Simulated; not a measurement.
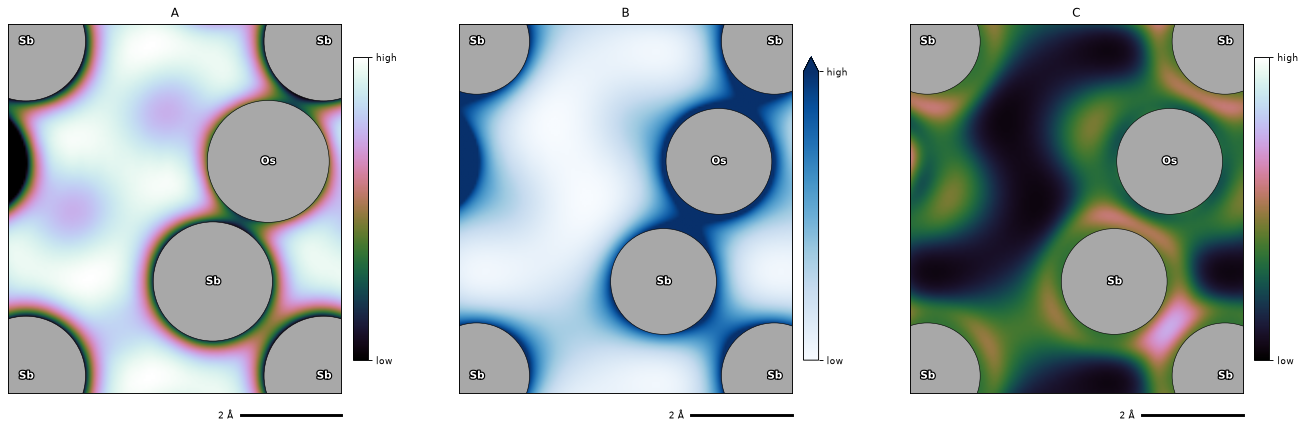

Sb$_{2}$Os: 3 fields on the (001) plane of the conventional cell, with unlabelled colour scales. Grey discs cover the atomic cores.

Space group Pnnm; changed on purpose from its base cell (strain along c alone, the other axes held, atoms relaxed: +6.0 %); computed pressure about −6 GPa in this cell; computed without spin polarisation.

All numbers below come from an electronic-structure code, DFT LDA, scalar-relativistic, plane waves, PAW.

### Match the panels to the quantities (electron localisation function, electrostatic potential energy of an electron and valence pseudo-density).

Panel A: electrostatic potential energy of an electron (low next to the atoms, rising into the space between them). Panel B: valence pseudo-density. Panel C: electron localisation function. From the grid: Sb–Os (2.63 Å): ρ at the midpoint is about 0.51 e/Å³; the ELF is about 0.45 at the midpoint. Sb–Sb (2.89 Å): ρ is about 0.37 e/Å³ halfway; the ELF peaks at about 0.75 between the atoms.

The LDA relaxation behind this (6 atoms in its input) took 3 min of wall time on one thread of Arm Neoverse V1, with a peak memory of 0.77 GiB. The host was shared with other jobs. The program was a development build.
